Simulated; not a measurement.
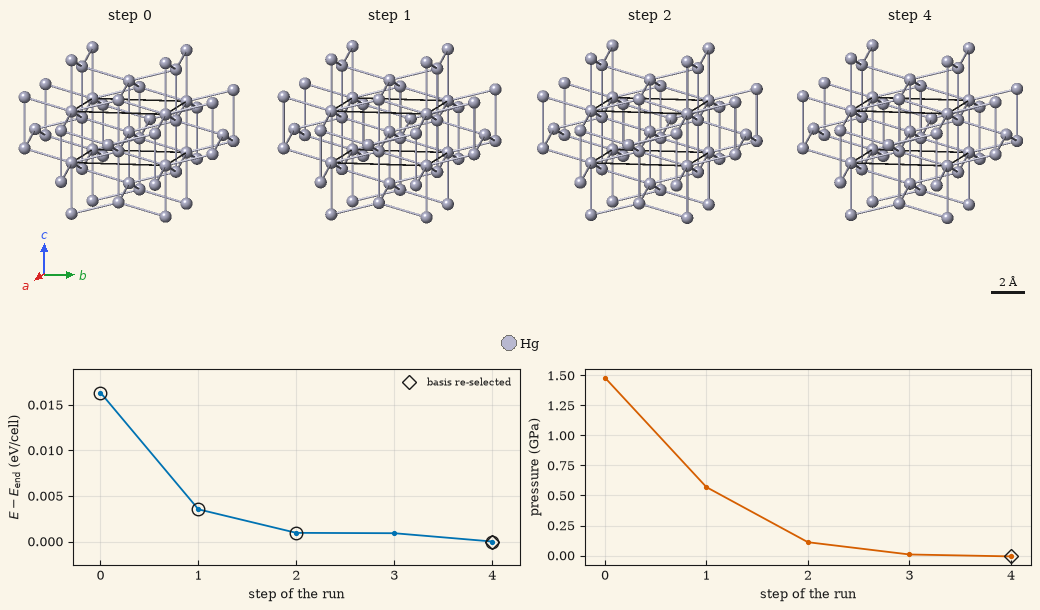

Frames of a relaxation of solid Hg (set up in I4_1/amd), marked on the history of the run. The picture is a ball-and-stick view of the conventional cell (2 times the calculation's cell), seen slightly off an axis. Lengths and directions refer to the drawn axes.

Method: DFT PBE, scalar-relativistic, plane waves, PAW.

Input
```yaml
crystal:
  lattice:
    - [-2.92975414, 2.92975414, 1.57255255]
    - [2.92975414, -2.92975414, 1.57255255]
    - [2.92975414, 2.92975414, -1.57255255]
  atoms:
    - { symbol: Hg, position: [0.75, 0.25, 0.5] }
    - { symbol: Hg, position: [0.0, 0.0, 0.0] }
basis:
  ecutwfc: 420
kpoints:
  mp_grid: { grid: [16, 16, 16] }
hamiltonian:
  xc: pbe
scf:
  occupations: { method: gaussian, width: 0.1 }
output:
  forces: true
  stress: true
  eigenvalues: true
  write_density: true
  write_potential: true
  elf: true
  volumetric_format: npy
relax:
  adjacent_minimum: "off"
  f_tol: 0.005
  max_steps: 80
  cell: { stress_tol: 0.05 }
```

Command:
```bash
dft run input.yaml --threads 1 --pin off --max-ram 2560MiB --backend cpu --events-out ev --progress --plain --runs-dir out
```

**What happens along the run?**

Over 3 accepted moves (4 points after the start) the energy falls by 16.3 meV per cell of the calculation. All forces vanish by symmetry, so only the cell relaxes. Pressure: 1.48 GPa at the start and −0.01 GPa at the end. The SCF was repeated once at an unchanged geometry on a basis and grid sized afresh for the cell, which shifted the energy by 0.9 meV per cell of the calculation at most. The atoms keep their places relative to the cell (all moves are under 0.005 Å). The volume changes by +7.2 %, with a = b 5.860 → 6.011 Å (+2.6 %), c 3.145 → 3.205 Å (+1.9 %). Among the contacts that change: Hg1–Hg2 3.033 → 3.110 Å, Hg1–Hg1 3.145 → 3.205 Å. The space group stays I4_1/amd (No. 141). The run took 53 s on 1 thread of Intel(R) Xeon(R) 6975P-C (Granite Rapids) (shared host), peak memory 0.67 GiB. Energy changes below include the shifts from bases selected anew. From step 0 to 1: volume +3.9 %, energy −12.8 meV per cell of the calculation. From step 1 to 2: volume +2.5 %, energy −2.6 meV per cell of the calculation. From step 2 to 4: volume +0.6 %, energy −0.9 meV per cell of the calculation.

```csv
step,"E − E(0), meV/atom","pressure, GPa","volume, Å³/atom",note
0,0.00,1.48,26.996,
1,-6.41,0.57,28.060,
2,-7.70,0.11,28.767,
3,-7.72,0.01,28.950,
4,-8.17,-0.01,28.950,"same geometry, new basis"
```
